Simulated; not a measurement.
# Single-point calculation of TaN

The run: single-point calculation of TaN (R-3m, 2 atoms in the cell). Method and program: DFT PBE, scalar-relativistic, plane waves, PAW, PAW set soft_1, no spin polarisation.

The structure derives from an entry of the Crystallography Open Database. Figures and captions count atoms from 1; the log counts them from 0 in places.

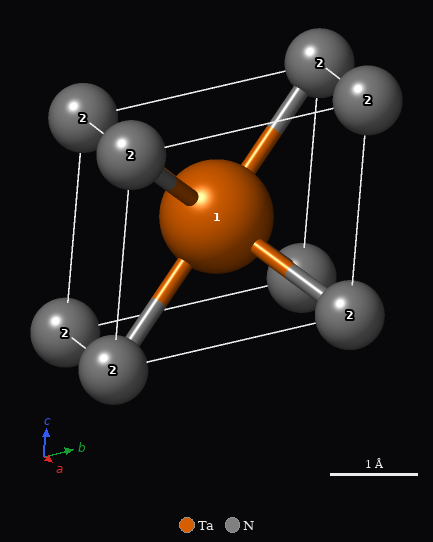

The structure (ball-and-stick view of the cell of the calculation, seen slightly off an axis; atoms are numbered from 1 in the order of the input). Near neighbours in the crystal (not all of them lie inside the picture): Ta has 6 N at 2.16 Å and 6 Ta at 2.88 Å; N has 6 Ta at 2.16 Å.

### Results in brief

```csv
quantity,value
outcome,converged
space group (tolerance 0.01 Å),R-3m (166)
electrons treated,18
free energy,−10318.5141 eV
Fermi energy,23.011 eV
gap on the k-point mesh,none (metallic)
pressure,33.47 GPa
largest force (length of the vector),under 0.001 eV/Å
hardware,"1 thread of Arm Neoverse N1, 98 GiB of memory available, shared host"
wall time,32 s
peak memory,0.49 GiB
```

### Remarks

Spin–orbit coupling is left out, which matters for Ta. The cell is under a pressure of 33 GPa at this level, so it is not at its volume of zero pressure.

### Input file
```yaml
crystal:
  lattice:
    - [-0.2531401234, 2.028772047, 2.028772047]
    - [2.028772047, -0.2531401234, 2.028772047]
    - [2.028772047, 2.028772047, -0.2531401234]
  atoms:
    - { symbol: Ta, position: [0.5, 0.5, 0.5] }
    - { symbol: "N", position: [0.0, 0.0, 0.0] }
basis:
  ecutwfc: 520.0
kpoints:
  mp_grid: { grid: [20, 20, 20] }
hamiltonian:
  xc: pbe
  pseudopotentials: { kind: paw, paw: { folder: soft_1 } }
scf:
  occupations: { method: gaussian, width: 0.15 }
output:
  forces: true
  stress: true
  eigenvalues: true
  write_density: true
  write_potential: true
  elf: true
  volumetric_format: npy
```

Launch command:
```bash
dft run input.yaml --threads 1 --pin off --max-ram 2048MiB --backend cpu --events-out ev --progress --plain --runs-dir out
```

### What the program printed
```
Engine: dft, aarch64-unknown-linux-gnu
Pseudopotentials: kind: paw
Pseudopotential: Ta, paw, valence charge 13, recommended cutoff 420 eV (normal), [file]
Pseudopotential: N, paw, valence charge 5, recommended cutoff 420 eV (normal), [file]
Functional definition: PBE
  parameter kappa = 0.804
  parameter beta = 0.06672455060314922
  exchange = pbe_x(kappa = kappa, mu = beta*pi^2/3)
  correlation = pbe_c(beta = beta)
Crystal: 2 atoms, lattice volume = 19.810 Å³
Basis set: ecut = 520 eV, 519 PW (Γ), exchange–correlation on 48×48×48 points (8 copies of the dense FFT grid, shifted against one another)
Bands: 13, of which v1, the nominal top of the filled ones, is band 9 counted from 1 (8 counted from 0)
Symmetry: 12 space group operations
Space group: R-3m (ITA 166), of the structure as read, at distance tolerance 2.7e-5 Å
k-points: 781 of 8000
Non-local potential: Ta, projectors of the file, l = 0: 3, l = 1: 2, l = 2: 2, l = 3: 1
Non-local potential: N, projectors of the file, l = 0: 2, l = 1: 2, l = 2: 1
PAW form: soft (Blöchl's): semilocal exchange-correlation on the pseudo side does not see the compensation charge
PAW one-centre angular grid: Ta, 590 points (default); XC on 64 Gauss nodes
PAW one-centre angular grid: N, 110 points (default); XC on 64 Gauss nodes
Initial density: superposition of atomic densities (chi_scale 0.1, normalization cell, long waves kept (reshape's long-wave potential 0.00 eV rms))
Initial wavefunctions: pseudopotential atomic-orbital guess
Functional: x = pbe(κ = 0.804, μ = 0.2195149727645171), c = pbe(β = 0.06672455060314922)
SCF iter   1: F=—  HF=-10318.675216 eV  |F-HF|=—  |Δ(HF+E_count)|=         —  Δρ=6.22e-2  dr2=7.78e-1  ethr=3.10e-3  ⟨swp⟩=5.0  Hψ=49685  notcnv=0
preconditioner: auto → none  [metal: Δε(μ)=0.002 eV  Ē_g=11.956 eV  σ=0.150 eV  W_gap=0.01  n_scr=6 (ndim 8)  ℏωp=26.4 eV  f_vac=0.000  D(μ)=0.80/eV (n_scr^D=6)  sad-step TF]
SCF iter   2: F=—  HF=-10318.587453 eV  |F-HF|=—  |Δ(HF+E_count)|=   8.78e-2  Δρ=3.99e-2  dr2=3.39e-1  ethr=3.10e-3  ⟨swp⟩=1.4  Hψ=16746  notcnv=0  defer=25
SCF iter   3: F=—  HF=-10318.514106 eV  |F-HF|=—  |Δ(HF+E_count)|=   7.33e-2  Δρ=2.94e-3  dr2=6.74e-4  ethr=1.88e-3  ⟨swp⟩=2.0  Hψ=16349  notcnv=0  defer=26
SCF iter   4: F=—  HF=-10318.514107 eV  |F-HF|=—  |Δ(HF+E_count)|=   7.41e-7  Δρ=5.47e-4  dr2=6.16e-5  ethr=3.75e-6  ⟨swp⟩=2.5  Hψ=22427  notcnv=0  defer=26
SCF iter   5: F=—  HF=-10318.514097 eV  |F-HF|=—  |Δ(HF+E_count)|=   9.73e-6  Δρ=6.30e-5  dr2=1.49e-7  ethr=3.42e-7  ⟨swp⟩=2.5  Hψ=16329  notcnv=0  defer=27
SCF iter   6: F=-10318.514097 eV  HF=-10318.514097 eV  |F-HF|=1.19e-9  |Δ(HF+E_count)|=   3.41e-7  Δρ=6.01e-6  dr2=3.76e-9  ethr=5.56e-10  ⟨swp⟩=9.0  Hψ=67983  notcnv=0
SCF 1 converged in 6 iterations: F = -10318.514097 eV  dr2 = 3.76e-9
  greatest PAW one-centre occupation: 0.999 electrons in one spin orbital (limit 2), on the Ta atom at site 0 (counted from 0), in its partial waves of l = 0
```

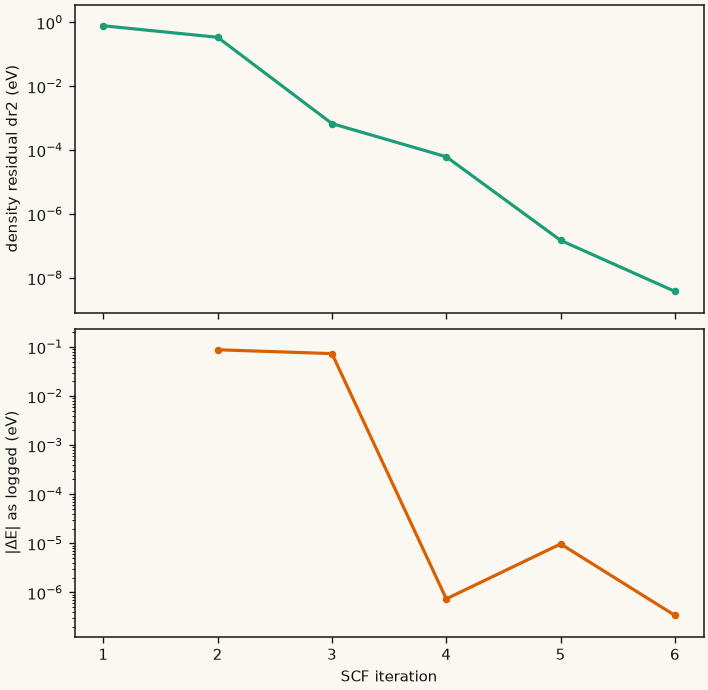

Convergence of the self-consistent field: density residual dr2 and size of the energy change against the SCF iteration. The residual falls at every step.

```
SCF converged after 6 iterations
Free energy (F): -10318.514097 eV
Harris-Foulkes:  -10318.514097 eV  (|F-HF|=1.19e-9)
Internal energy: -10318.504525 eV  (E = F + TS)
E sigma→0 (E₀):  -10318.509311 eV
Entropy (-TS):   -0.009572 eV (-4.786 meV/atom)
Fermi energy:    23.010980 eV
--- Per-component energies (eV) ---
  E_band       = -18.069839
  E_kinetic    = 531.103718
  E_local      = -517.878788  (includes V_loc(G=0)·N_el)
  E_nonlocal   = 24.574685
  E_hartree    = 190.583286
  E_xc         = -383.765155
  E_vxc        = -313.181658  (∫ρ·V_xc dr)
  E_paw        = -8433.371055  (= ΣΔE_a)
  E_vpaw       = -123.854171  (= ΣTr[D̂ρ^β])
  E_aug_tail   = -0.000003  (compensation charges beyond the density's cutoff)
  E_ewald      = -1729.751211
  E_smearing   = -0.009572  (= −TS)
  E_closure    = -0.000000  (closes the sum)
  Σ components = -10318.514097   (vs F -10318.514097, Δ=0.00e0)
--- Forces (eV/Å), atoms counted from 1 ---
  atom   1  Ta     0.00000000    -0.00000000    -0.00000000
  atom   2  N     -0.00000000    -0.00000000     0.00000000
  max |Σ_I F_I| component: 3.78e-30 eV/Å
--- Stress (GPa, compression-positive) ---
       33.472017      11.438132      11.438132
       11.438132      33.472017      11.438132
       11.438132      11.438132      33.472017
  P = ⅓ Tr σ = 33.4720 GPa (334.720 kbar)
--- Band table (eV; the first three rows and the last of 781) ---
  k-point 0: bands = ["-46.1353", "-12.3974", "-12.3974", "-12.1001", "3.9171", "19.1707", "19.1707", "19.7412", "19.7412", "19.9835", "22.4820", "23.8675", "23.8675"]
  k-point 1: bands = ["-46.1335", "-12.4205", "-12.3971", "-12.1098", "3.9831", "18.6930", "18.8195", "19.6684", "19.9806", "20.2415", "22.5863", "24.0985", "24.1014"]
  k-point 2: bands = ["-46.1282", "-12.4919", "-12.3960", "-12.1325", "4.1764", "17.8760", "18.2099", "19.2871", "20.3257", "20.7322", "22.8302", "24.6880", "24.7282"]
  k-point 780: bands = ["-45.9845", "-13.4974", "-12.6593", "-12.6593", "7.7570", "12.5259", "14.2314", "14.2314", "26.0916", "26.8215", "26.8215", "27.0775", "32.2101"]
```

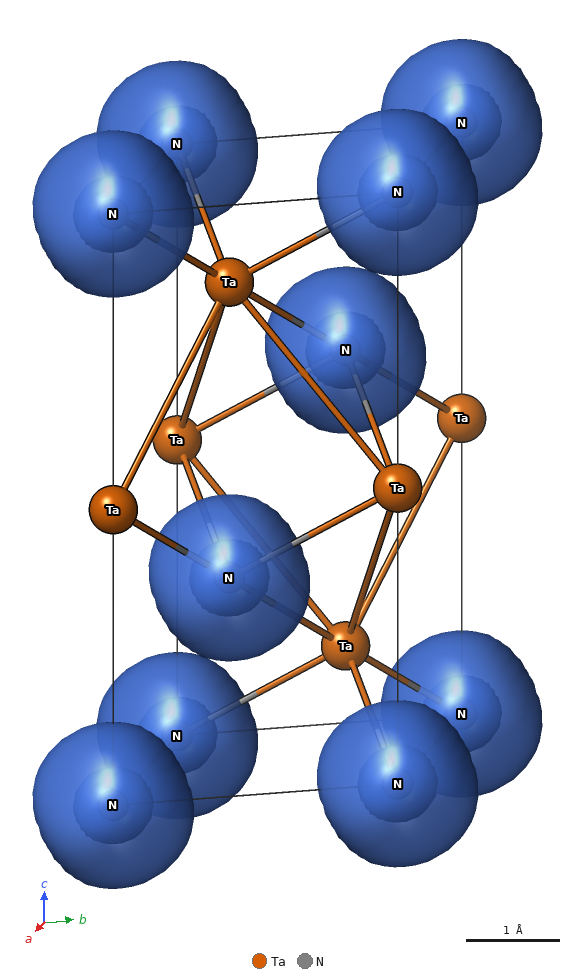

Isosurface of the ELF at 0.65 (blue), seen slightly off an axis. Only the valence region is drawn (cores and ρ < 0.01 e/Å³ removed). Sticks mark near contacts. The outline is the cell set on symmetry axes. Profiles from the grid: Ta–N (2.16 Å): the ELF is about 0.15 at the midpoint (no shared pair; the contact is polar). Ta–Ta (2.88 Å): the ELF is about 0.25 at the midpoint (no localised pair between them). The plotted fields are those of the smooth pseudo-waves, so they aren't physical inside the PAW spheres.

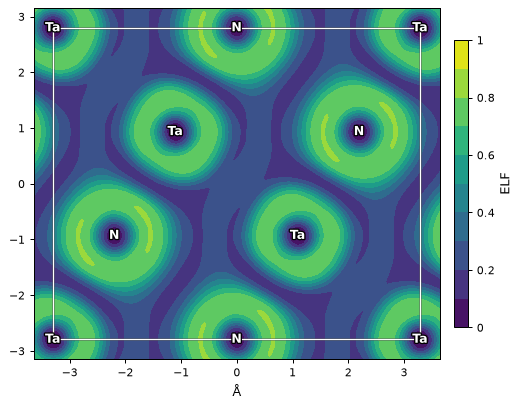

ELF on the (110) plane of the conventional cell. Ta–N (2.16 Å): the ELF is about 0.15 at the midpoint (no shared pair; the contact is polar). Ta–Ta (2.88 Å): the ELF is about 0.25 at the midpoint; no shared electron pair. The strong features right at Ta lie inside the PAW spheres (semicore, d or f shells) and say nothing about bonding.
